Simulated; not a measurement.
```
CELL_PARAMETERS angstrom
3.69712 0.00000 0.00000
0.00000 5.22852 0.00000
0.00000 0.00000 16.49559
ATOMIC_POSITIONS crystal
Zr 0.00000 0.00000 0.02486
Zr 0.50000 0.50000 0.13544
S 0.00000 0.50000 0.02212
S 0.50000 0.00000 0.12827
Zr 0.00000 0.00000 0.23956
Zr 0.50000 0.50000 0.35014
S 0.00000 0.50000 0.24673
S 0.50000 0.00000 0.35288
S 0.00000 0.00000 0.52212
S 0.50000 0.50000 0.62827
Zr 0.00000 0.50000 0.52486
Zr 0.50000 0.00000 0.63544
S 0.00000 0.00000 0.74673
S 0.50000 0.50000 0.85288
Zr 0.00000 0.50000 0.73956
Zr 0.50000 0.00000 0.85014
```

These are results of DFT PBE, scalar-relativistic, plane waves, PAW, not measurements.

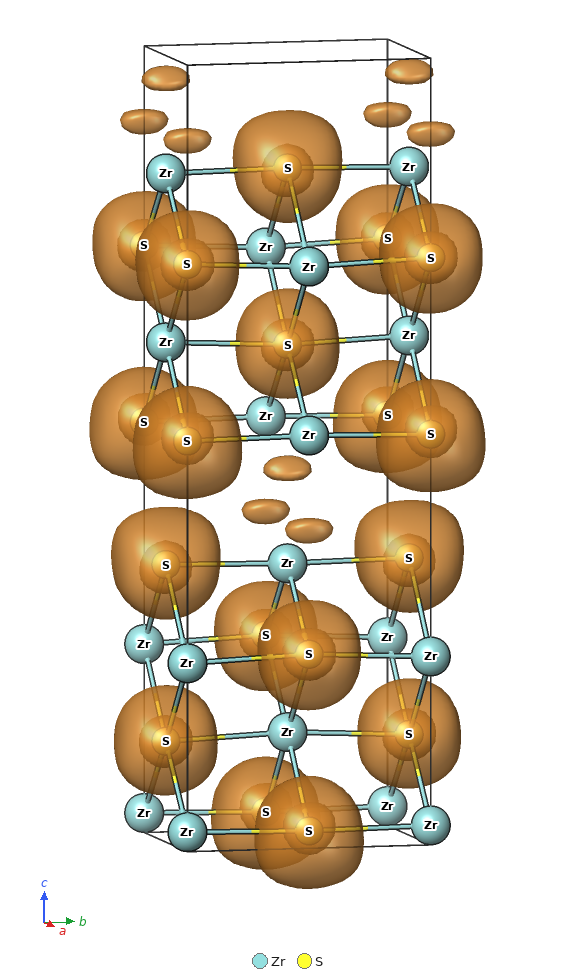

ZrS (interface cell). Isosurface of the electron localisation function at 0.7 (orange), seen slightly off an axis. Only the valence region is drawn (cores and ρ < 0.01 e/Å³ removed). Sticks mark near contacts.

Core electrons are frozen (PAW), and the valence fields are smoothed inside the atomic spheres.

> Identify the bonds, lone pairs and shells in this picture.

The ELF exceeds this value in eight regions wrapped around S (the valence shell of each) and four pockets between the atoms, centred on no nucleus (multi-centre or interstitial), counted in one cell of 16 atoms. Any copies at cell faces, edges or corners count once. Profiles from the grid: Zr–S (2.52 Å): the ELF peaks at about 0.80 in the valence shell of S, 0.8 Å from its nucleus, and is about 0.30 at the midpoint (no localised pair shows between them). Zr–S (2.61 Å): the ELF peaks at about 0.80 in the valence shell of S, 0.8 Å from its nucleus, and is about 0.20 at the midpoint: no localised pair shows between them.

> Does the calculation give a band gap?

It has no gap at the Fermi level at this level of theory.

The PBE single point behind this (16 atoms in its input) took 4.1 min (wall time) on 2 threads of AMD EPYC 7R43 (Zen 3), with a peak memory of 4 GiB. Launch command: `dft run input.yaml --threads 2 --pin off --max-ram 5120MiB --backend cpu --events-out ev --progress --plain --runs-dir out`. The host was shared with other jobs. The program was a development build.
